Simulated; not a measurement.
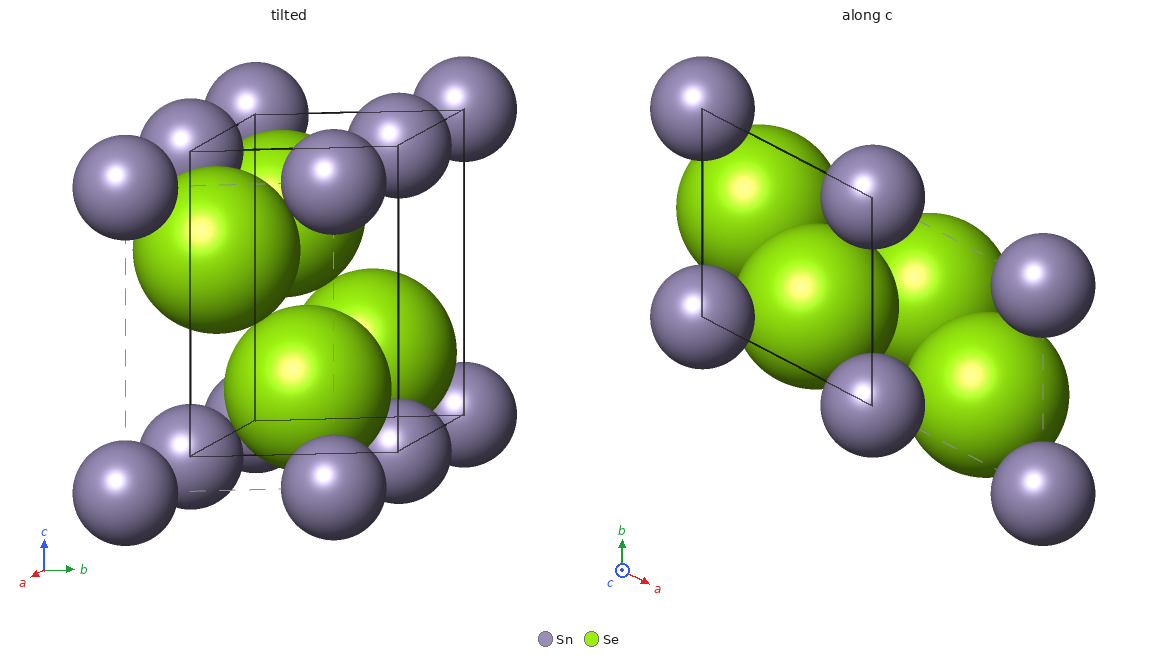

An orthographic space-filling view of the structure, slightly off an axis and along the c axis. The solid frame is a single simulation cell within a 2×1×1 block.

The program read this input:
```yaml
crystal:
  lattice:
    - [3.8109987816, 0.0, 0.0]
    - [-1.9054993908, 3.6717192065, 0.0]
    - [0.0, 0.0, 6.137]
  atoms:
    - { symbol: Sn, position: [0.0, 0.0, 0.0] }
    - { symbol: Se, position: [0.3333333333, 0.6666666667, 0.25] }
    - { symbol: Se, position: [0.6666666667, 0.3333333333, 0.75] }
basis:
  ecutwfc: 420
kpoints:
  mp_grid: { grid: [12, 12, 6] }
hamiltonian:
  xc: pbesol
scf:
  occupations: { method: gaussian, width: 0.05 }
output:
  forces: true
  stress: true
  eigenvalues: true
  write_density: true
  write_potential: true
  elf: true
  volumetric_format: npy
```
Run as:
```sh
dft run input.yaml --threads 1 --pin off --max-ram 2560MiB --backend cpu --events-out ev --progress --plain --runs-dir out
```

Results below were computed with an electronic-structure code, DFT PBEsol, scalar-relativistic, plane waves, PAW; the settings were a cutoff energy of 420 eV, k-points on a 12×12×6 grid, Gaussian smearing of 0.05 eV, no spin polarisation.

> Predict the gap.

A semiconductor at this level, with a gap of 0.13 eV on the k-mesh (the true edges may lie between mesh points, so the gap can be somewhat smaller).

> Under what pressure is the structure?

The computed pressure is -3.8 GPa (stretched: it would shrink). The stress isn't hydrostatic: its largest component is 8.2 GPa in size.

It goes back to a structure as deposited in the Crystallography Open Database. The cell was then strained or its atoms displaced on purpose. It went into a calculation with the program.

The PBEsol single point behind this (3 atoms in its input) took 82 s on one thread of Intel Xeon at 2.5 GHz (Skylake/Cascade Lake), with a peak memory of 0.68 GiB. The host was shared, so the time is rough. The program was a development build.
